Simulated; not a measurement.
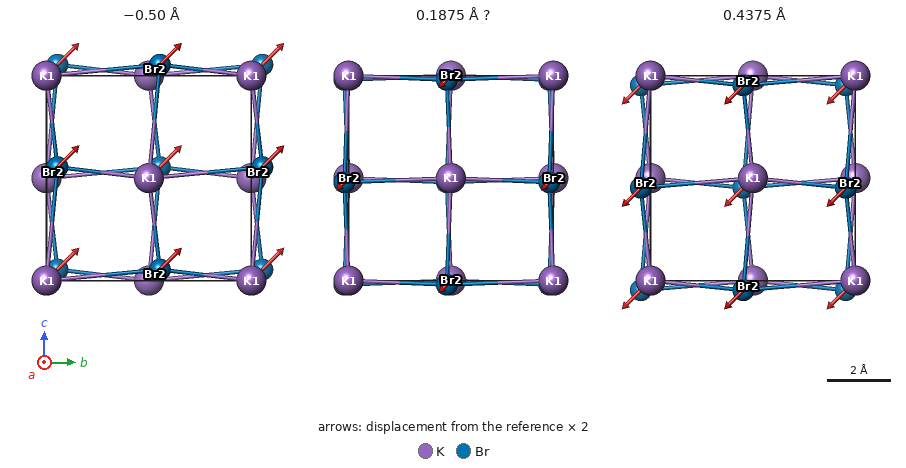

A scan of crystalline KBr (Fm-3m): the whole Br sublattice is shifted rigidly, towards the nearest copy of atom 2 (Br) at 4.656 Å, all else fixed. Style: ball-and-stick. Shown: the conventional cell (4 times the calculation's cell), along the a axis. Red arrows: displacements from the reference. Lengths and directions refer to the drawn axes.

Method: DFT r2SCAN, scalar-relativistic, plane waves, PAW. Set-up: plane-wave cutoff 500 eV; k-point mesh 6 × 6 × 6; occupations gaussian; smearing width 0.05 eV; no spin polarisation. Energies (free energies at the smearing named) are counted from the cell as listed in its source, which wasn't relaxed.

| displacement (Å) | energy change (meV/cell) |
| --- | --- |
| −0.5000 | 184.2 |
| −0.2500 | 43.5 |
| 0.0000 | 0.0 |
| 0.0625 | 2.7 |
| 0.1250 | 10.7 |
| 0.1875 | ? |
| 0.3125 | 68.7 |
| 0.3750 | 100.3 |
| 0.4375 | 138.7 |

**One row is withheld. What is its energy?**

A straight line between the two neighbours gives 30.0 meV/cell. A cubic through the four nearest rows (0.0625, 0.1250, 0.3125, 0.3750) gives, with Lagrange weights, (−0.3000)(2.7) + (1.0000)(10.7) + (0.5000)(68.7) + (−0.2000)(100.3) = 24.2 meV/cell. The calculation gives 24.2 meV/cell, so the cubic is right to the digits shown and the straight line 5.8 meV/cell too high, as the curve bends upwards here.

The whole profile:

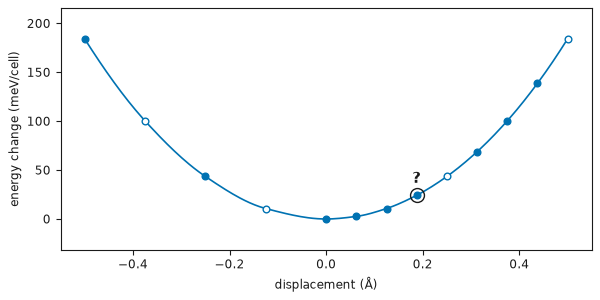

Run times: 7 of the runs behind this (r2SCAN single point; inputs of 2 atoms) needed 6.9 to 11 s of wall time each (median 11 s), on one thread of Arm Neoverse N1 or Arm Neoverse V1. Launch command of the longest: `dft run input.yaml --threads 1 --pin off --max-ram 2560MiB --backend cpu --events-out ev --progress --plain --runs-dir out`. The hosts were shared, so the times are rough. The program was a development build.
